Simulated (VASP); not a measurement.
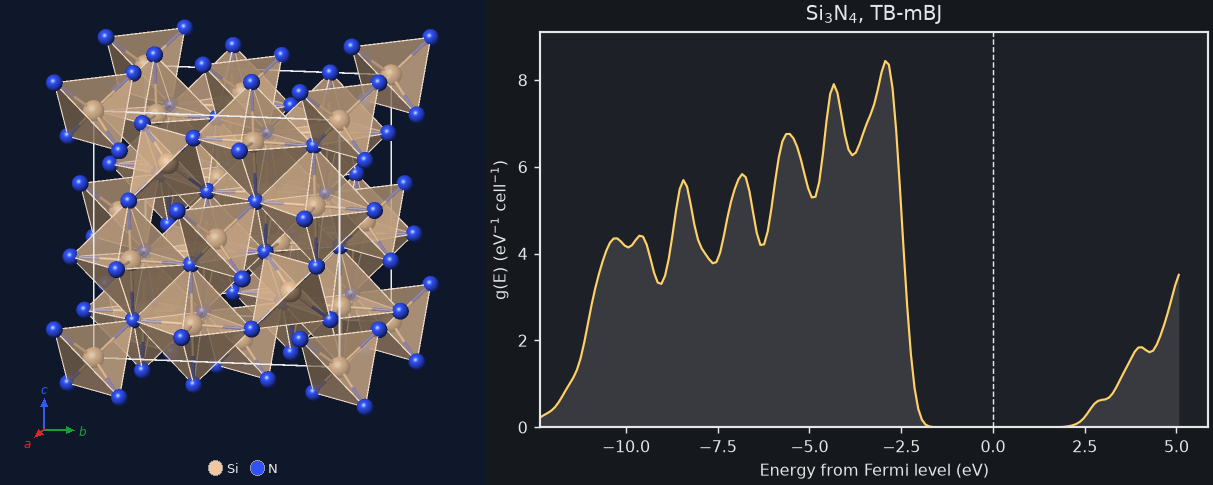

Density of states, beside the structure. Energies are counted from the Fermi level, put mid-gap where there is a gap. The DOS curve is built from the levels of the k mesh with Gaussians 0.55 eV wide, which also blur the band edges; ripples of that width can come from the mesh.

Structure: Si₃N₄, space group Fd-3m (No. 227), 14 atoms in the primitive cell; cubic a = 7.744 Å.

VASP; TB-mBJ, VASP PAW PBE potentials, release 64 (Si, N), no spin polarisation, no spin-orbit coupling, 6×6×6 k mesh, 520 eV cutoff, Gaussian smearing of 0.03 eV.

**Is there a gap at the Fermi level, and how wide?**

There is a gap; over the k points computed it is 4.72 eV (indirect; the smallest direct gap on the k mesh is 4.80 eV).

The PAW data sets were made with another functional. This is a model potential built to give gaps, with no total energy. The usual form of Si3N4 is hexagonal (α or β). The cell was derived from a database entry in an earlier step, so it needn't be the measured one.

Time and hardware: the TB-mBJ band structure behind this (14 atoms in its input) needed 4.4 min (wall time) on 4 MPI ranks of Intel Xeon 6975P-C (Granite Rapids). The command was `mpirun -np 4 vasp_std > vasp.out`. The host was shared with other jobs.
